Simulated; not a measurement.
**Energy of Al along a strain of the cell**

System: Al (Fmmm, 1 atom in the cell).
Method: DFT r2SCAN, scalar-relativistic, plane waves, PAW, no spin polarisation.

The 7 runs differ only in the geometry, by a strain of the cell at fixed fractional positions. Against run 4, the strain is εyy = −0.02 η, εyz = η and εzz = −0.02 η. The structure derives from a Materials Project entry.

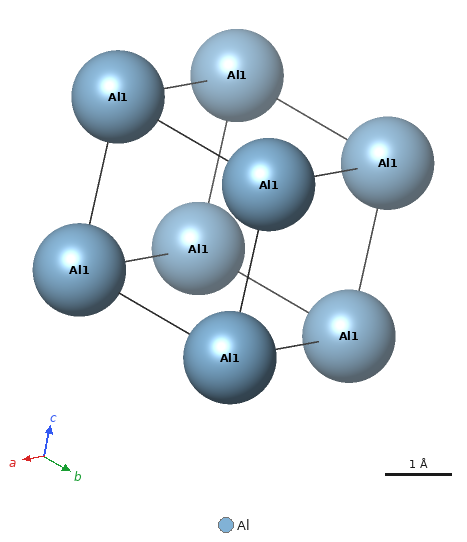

Figure 1. The structure of run 4 (spheres-only view of the cell of the calculation, seen at an oblique angle; atoms are numbered from 1 in the order of the input).

### Input of run 4
```yaml
crystal:
  lattice:
    - [-1.59121869, 1.6210540404, 1.6210540404]
    - [1.59121869, -1.5613833396, 1.5613833396]
    - [1.59121869, 1.5613833396, -1.5613833396]
  atoms:
    - { symbol: Al, position: [0.0, 0.0, 0.0] }
basis:
  ecutwfc: 500
kpoints:
  mp_grid: { grid: [20, 20, 20] }
hamiltonian:
  xc: r2scan
scf:
  occupations: { method: gaussian, width: 0.15 }
output:
  forces: true
  stress: true
  eigenvalues: true
```

Command:
```bash
dft run input.yaml --threads 1 --pin off --max-ram 2560MiB --backend cpu --events-out ev --progress --plain --runs-dir out
```

Run 6 differs from it as follows:
```diff
-    - [-1.59121869, 1.6210540404, 1.6210540404]
-    - [1.59121869, -1.5613833396, 1.5613833396]
-    - [1.59121869, 1.5613833396, -1.5613833396]
+    - [-1.59121869, 1.6508893909, 1.6508893909]
+    - [1.59121869, -1.5315479891, 1.5315479891]
+    - [1.59121869, 1.5315479891, -1.5315479891]
```

### Results, with one run withheld

| run | strain parameter η (%) | free energy per atom, from the lowest run given (meV) | pressure (GPa) |
| --- | --- | --- | --- |
| 1 | −4.3765 | 6.30 | 0.75 |
| 2 | −1.2504 | 0.00 | 0.48 |
| 3 | −0.6252 | 0.97 | 0.51 |
| 4 | 0.0000 | 3.04 | 0.59 |
| 5 | 1.2504 | 10.55 | 0.95 |
| 6 | 1.8757 | ? | ? |
| 7 | 2.5009 | 21.83 | 1.41 |

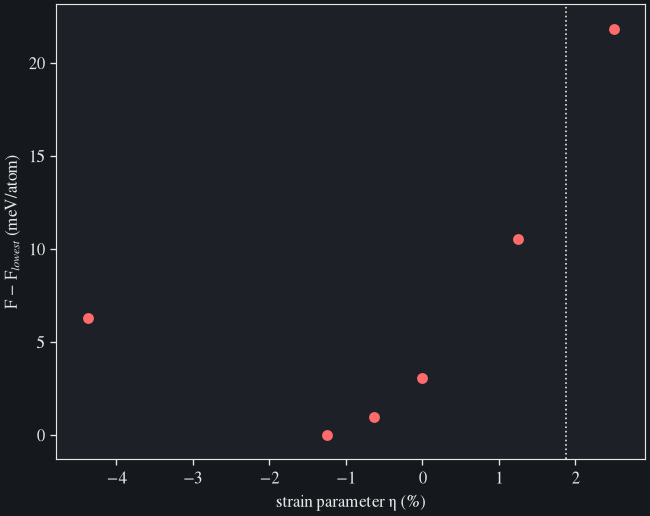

Figure 2. Free energy per atom of the runs given; the dotted line marks run 6.

Estimate the energy of run 6 from the others.

A cubic polynomial in the coordinate, fitted to the 6 runs given, misses them by at most 0.15 meV per atom. With x = η + 0.4168, it reads F = 1.662 + 3.1417 x + 1.2092 x² + 0.030187 x³ (meV per atom). At run 6 it gives 15.58 meV per atom, and the run itself gives 15.72. The fit has its minimum at η = −1.7861 %.

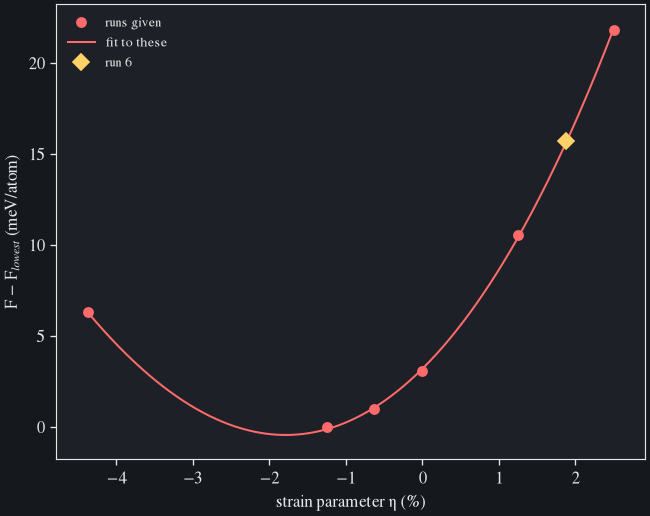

Figure 3. The fit and the withheld run.

### Output, shortened to warnings, some set-up lines, iterations and results (run 6)
```
Basis set: ecut = 500 eV, 395 PW (Γ), exchange–correlation on 96×80×80 points (64 copies of the dense FFT grid, shifted against one another)
Symmetry: 8 space group operations
k-points: 1166 of 8000
Initial density: superposition of atomic densities (neutral atoms: chi_scale 0, normalization atom), corrected by the library's trained network
[...]
SCF iter   1: F=—  HF=-540.276242 eV  |F-HF|=—  |Δ(HF+E_count)|=         —  Δρ=3.99e-3  dr2=2.87e-3  dr2_τ=4.44e-3  ethr=1.77e-3  ⟨swp⟩=4.5  Hψ=61134  notcnv=0
SCF iter   2: F=—  HF=-540.282836 eV  |F-HF|=—  |Δ(HF+E_count)|=   6.59e-3  Δρ=2.76e-3  dr2=1.34e-3  dr2_τ=2.81e-6  ethr=9.55e-5  ⟨swp⟩=2.1  Hψ=18196  notcnv=0  defer=25
SCF iter   3: F=—  HF=-540.282620 eV  |F-HF|=—  |Δ(HF+E_count)|=   2.16e-4  Δρ=1.51e-3  dr2=3.91e-4  dr2_τ=5.26e-7  ethr=4.48e-5  ⟨swp⟩=1.0  Hψ=6528  notcnv=0  defer=25
SCF iter   4: F=—  HF=-540.282565 eV  |F-HF|=—  |Δ(HF+E_count)|=   5.46e-5  Δρ=5.66e-4  dr2=5.36e-5  dr2_τ=4.33e-8  ethr=1.30e-5  ⟨swp⟩=1.0  Hψ=6520  notcnv=0  defer=25
SCF iter   5: F=—  HF=-540.282559 eV  |F-HF|=—  |Δ(HF+E_count)|=   6.50e-6  Δρ=1.18e-4  dr2=2.30e-6  dr2_τ=1.61e-9  ethr=1.79e-6  ⟨swp⟩=1.0  Hψ=6520  notcnv=0  defer=25
SCF iter   6: F=-540.282559 eV  HF=-540.282559 eV  |F-HF|=2.43e-9  |Δ(HF+E_count)|=   2.06e-7  Δρ=1.45e-5  dr2=3.40e-8  dr2_τ=2.80e-11  ethr=3.33e-9  ⟨swp⟩=4.5  Hψ=27480  …
SCF 1 converged in 6 iterations: F = -540.282559 eV  dr2 = 3.40e-8
SCF converged after 6 iterations
Free energy (F): -540.282559 eV
Harris-Foulkes:  -540.282559 eV  (|F-HF|=2.43e-9)
Internal energy: -540.277936 eV  (E = F + TS)
E sigma→0 (E₀):  -540.280247 eV
Entropy (-TS):   -0.004623 eV (-4.623 meV/atom)
Fermi energy:    8.246189 eV
--- Per-component energies (eV) ---
  E_band       = 10.409422
  E_kinetic    = 23.313208
  E_local      = 10.634333  (includes V_loc(G=0)·N_el)
  E_nonlocal   = 9.774673
  E_hartree    = 0.094783
  E_xc         = -36.832251
  E_vxc        = -31.331761  (∫ρ·V_xc dr)
  E_paw        = -473.111069  (= ΣΔE_a)
  E_vpaw       = -3.416578  (= ΣTr[D̂ρ^β])
  E_aug_tail   = -0.000001  (compensation charges beyond the density's cutoff)
  E_vtau       = 1.245968  (kinetic-family band-sum trace: ∫τ·v_τ [+ j·A + Jᵃ·Aᵃ] dr)
  E_ewald      = -74.091505
  E_core_change = -0.060108  (= ΣΔE_core)
  E_smearing   = -0.004623  (= −TS)
  E_closure    = -0.000000  (closes the sum)
  Σ components = -540.282559   (vs F -540.282559, Δ=0.00e0)
--- Forces (eV/Å), atoms counted from 1 ---
  atom   1  Al     0.00000000    -0.00000000    -0.00000000
  max |Σ_I F_I| component: 7.70e-34 eV/Å
--- Stress (GPa, compression-positive) ---
        1.358768      -0.000000      -0.000000
       -0.000000       1.069405      -4.449472
       -0.000000      -4.449472       1.069405
  P = ⅓ Tr σ = 1.1659 GPa (11.659 kbar)
```

Timing: 7 timed runs behind this (r2SCAN single point) took 39 to 45 s of wall time each (median 43 s), on one thread of AMD EPYC (Zen 3). The hosts were shared, so the times are rough. The program was a development build.
